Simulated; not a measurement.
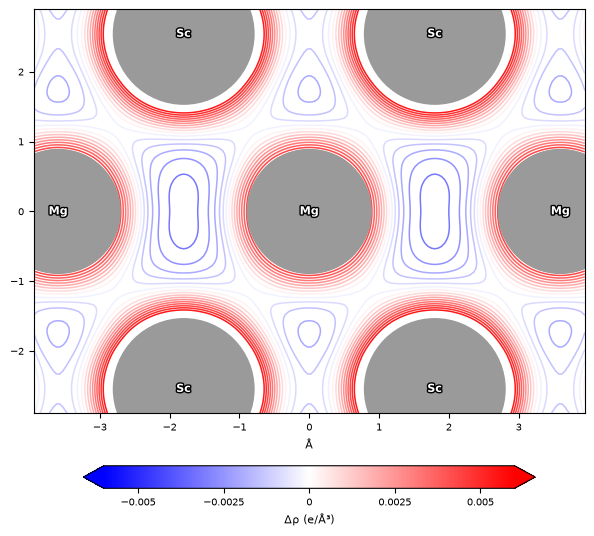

MgSc: difference of two self-consistent densities at the same geometry, ρ(LDA) − ρ(PBE), on the (101̄) plane of the conventional cell. Grey discs cover the cores, where the PAW densities can't be compared. Cores are masked to 0.9 Å (Mg) and 1.0 Å (Sc).

Space group Pm-3m. The cell comes from a database of computed structures, not from a measurement.

Both runs: unnamed code, scalar-relativistic, plane waves and PAW, same cutoff, k-points and PAW files (made with PBE).

Q: How does the change of level move the electrons?

A: Against PBE, and outside the masked cores, the largest gain lies at the edge of the masked core of Sc, and the largest loss, 0.003 e/Å³, lies 1.8 Å from a magnesium nucleus and 2.4 Å from a scandium one.
- Bader charges are Mg −0.71 and Sc +0.71 e with PBE and Mg −0.53 and Sc +0.53 e with LDA. Among metals such charges hang on how the charge between the atoms is shared out.
- At this volume the pressure is 0 GPa with PBE and −4 GPa with LDA.

Run times: 12 s (LDA) and 12 s (base cell), on 1 thread of Arm Neoverse N1, on a shared host.
